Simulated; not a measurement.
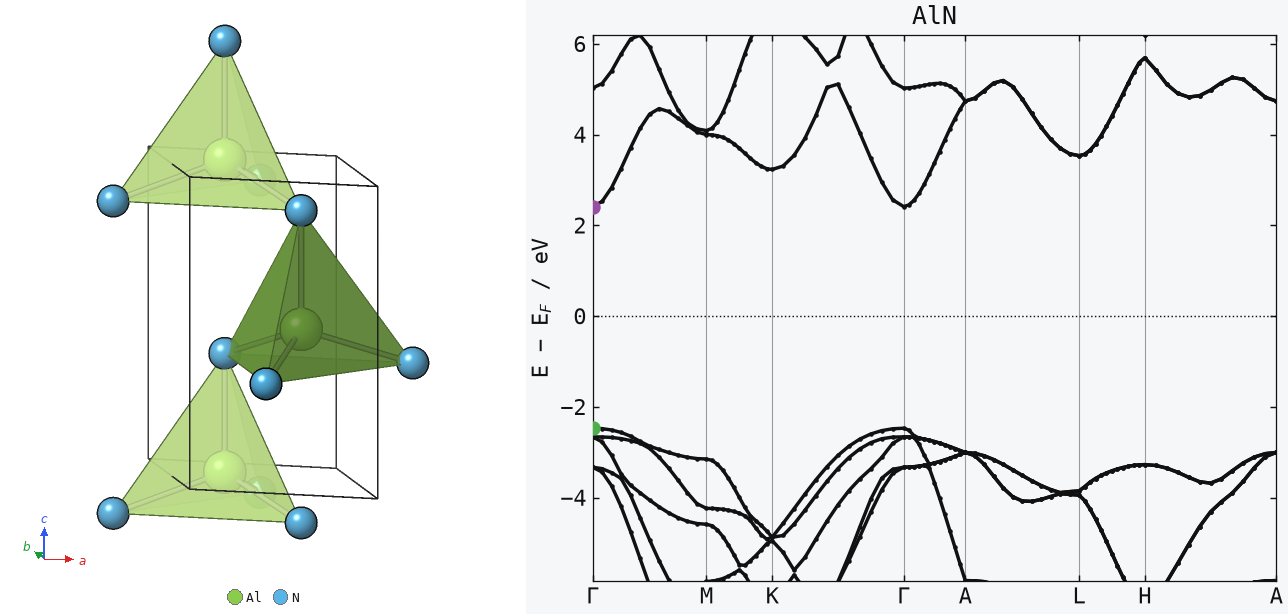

Write a caption that states what the plot shows.

Band structure of wurtzite AlN, space group P6_3mc, 4 atoms in the cell (a = 3.113 Å, c = 4.981 Å (hexagonal axes)), beside the structure. Level of theory: r2SCAN, all-electron LAPW, no spin polarisation, no spin-orbit coupling, 10×10×6 k mesh, Fermi-Dirac smearing of 0.05 eV. Energies are counted from the Fermi level. The path runs straight from each named point to the next.

The bands leave a gap. The gap along this path is 4.88 eV and direct: both edges lie at Γ. The top valence level at Γ is a single band, not degenerate (spin aside). The next level lies only 0.19 eV lower. The top valence band spans 2.4 eV and the lowest conduction band 3.3 eV. The direct gaps are 7.15 eV at M, 8.96 eV at H and 8.11 eV at K.

LDA, GGA and most meta-GGA functionals understate gaps.

A run of the r2SCAN band structure behind this (4 atoms in its input) needed 22 s of wall time on 2 threads of Arm Neoverse V2, with a peak memory of 0.41 GiB. The host was shared, so the time is rough. The program was a development build.
